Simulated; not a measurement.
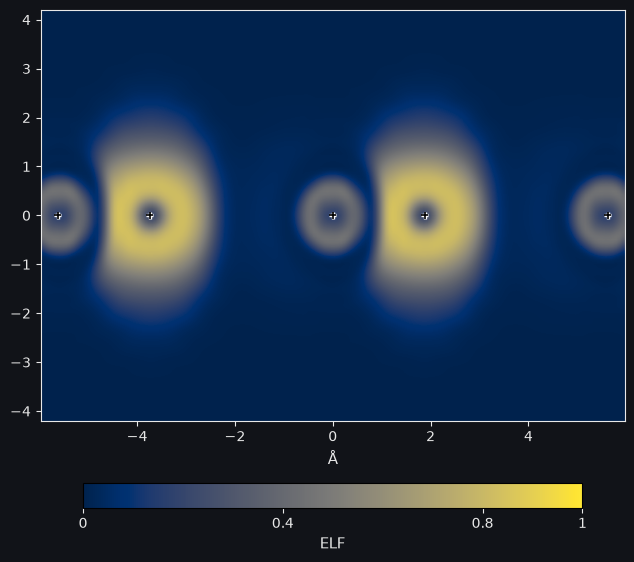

The electron localisation function on a plane through atoms (crosses mark nuclei in the plane).

The calculation used DFT PBE+D3(BJ), scalar-relativistic, plane waves, PAW.

Candidates:
A. MgO (slab), a = 3.23 Å, b = 3.28 Å, c = 28.00 Å, α = 90.00°, β = 90.00°, γ = 119.50°. Changed on purpose from its base cell (strain along x -0.020, atoms relaxed).
B. C, a = 2.47 Å, b = 2.47 Å, c = 10.05 Å, α = 90.00°, β = 90.00°, γ = 120.00°. Space group R-3m.

Which candidate gave the map?

Answer. Candidate A: MgO on the (110) plane of the calculation cell, a cut from vacuum to vacuum, which holds Mg and O. Mg–O (1.88 Å): the ELF peaks at about 0.85 in the valence shell of O, 0.7 Å from its nucleus, and is about 0.35 at the midpoint (a largely ionic contact).

Of two timed runs behind this (inputs of 2 atoms), the shorter needed 23 s of wall time and the longer 2.5 min, on one thread of Intel Xeon Platinum 8375C (Ice Lake) or Intel Xeon at 2.5 GHz (Skylake/Cascade Lake). The hosts were shared, and the program was a development build.
